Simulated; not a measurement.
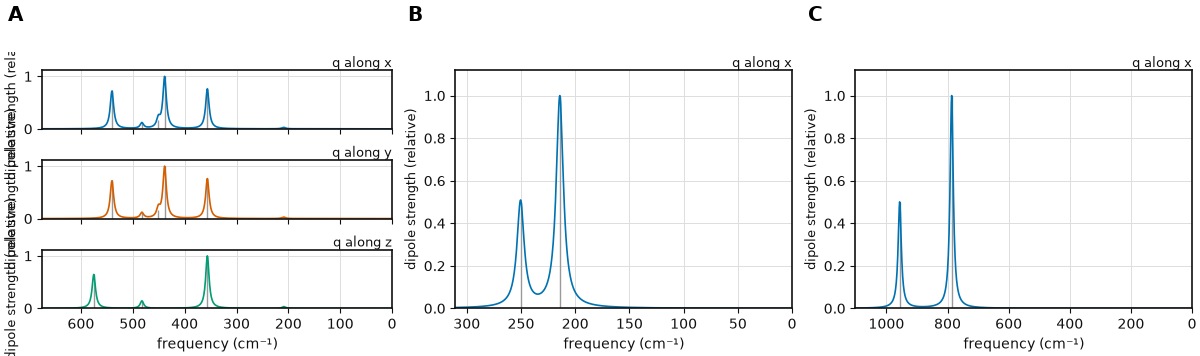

Each panel shows the polar optical modes, transverse and longitudinal, for each direction of approach to the zone centre for one of these solids: SiC, F-43m (No. 216), 10.3 Å³/atom; ZnO, P4_2/mnm (No. 136), 12.3 Å³/atom; ZnSe, F-43m (No. 216), 22.0 Å³/atom.

Method: optical phonons of an insulator on the approach to the zone centre along x, y and z with the field of polar modes, imaginary frequencies are negative; plane waves with PAW datasets. Level: PBEsol, no spin polarisation.

Question: Match the panels to the solids.

Answer: A is ZnO (strongest line at 356.2, highest clear line at 575.2 cm⁻¹); B is ZnSe (strongest line at 214.2, highest clear line at 250.4 cm⁻¹); C is SiC (strongest line at 786.5, highest clear line at 956.5 cm⁻¹).

For ZnO, limits of the calculation: response not fully shown to be converged on the k mesh.

For ZnSe, limits of the calculation: response not fully shown to be converged on the k mesh.

Time and hardware: 3 timed runs behind this (PBEsol phonon) needed 27 s to 10 min of wall time each, on 1 to 2 threads of AMD EPYC 7R43 (Zen 3) or Intel Xeon at 2.5 GHz (Skylake/Cascade Lake). The hosts were shared, and the program was a development build.
